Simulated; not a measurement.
System: Au, space group Im-3m (No. 229).

Starting cell:
```yaml
crystal:
  lattice:
    - [-1.62110, 1.62110, 1.62110]
    - [1.62110, -1.62110, 1.62110]
    - [1.62110, 1.62110, -1.62110]
  atoms:
    - { symbol: Au, position: [0.00000, 0.00000, 0.00000] }
```

Calculation: elements put in turn on all sites of one element of the given relaxed cell, each crystal relaxed again keeping its symmetry; energy over elements is per atom, over the elements' standard states; plane waves with PAW datasets, Γ-centred k mesh; energies extrapolated to zero smearing. Level: PBEsol, no spin polarisation.

- wave cutoff: 420 eV

Predict the formation energies of the crystals made by putting other elements on the sites of Au. The cases: Cu; Ag; Pt; Hg.

The lowest is Hg, at 0.0081 eV/atom; the next, Cu, is 0.0334 eV/atom higher.

```csv
element in place of Au,formation energy (eV/atom),volume per atom (Å³)
Cu,0.0415,11.36
Ag,0.0455,16.78
Pt,0.1078,15.20
Hg,0.0081,23.96
```

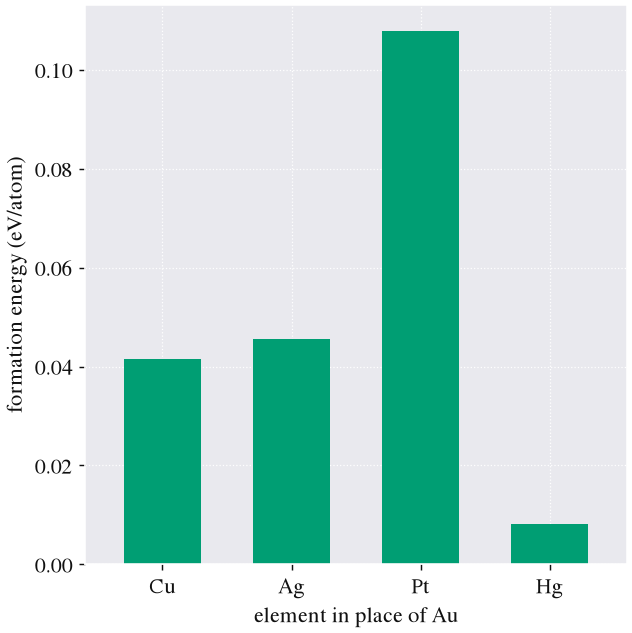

Cost: 5 timed runs behind this (PBEsol cell relaxation) took 3.7 to 12 s of wall time each (median 6.5 s), on one thread of various AMD EPYC and Intel Xeon processors. The hosts were shared, and the program was a development build.
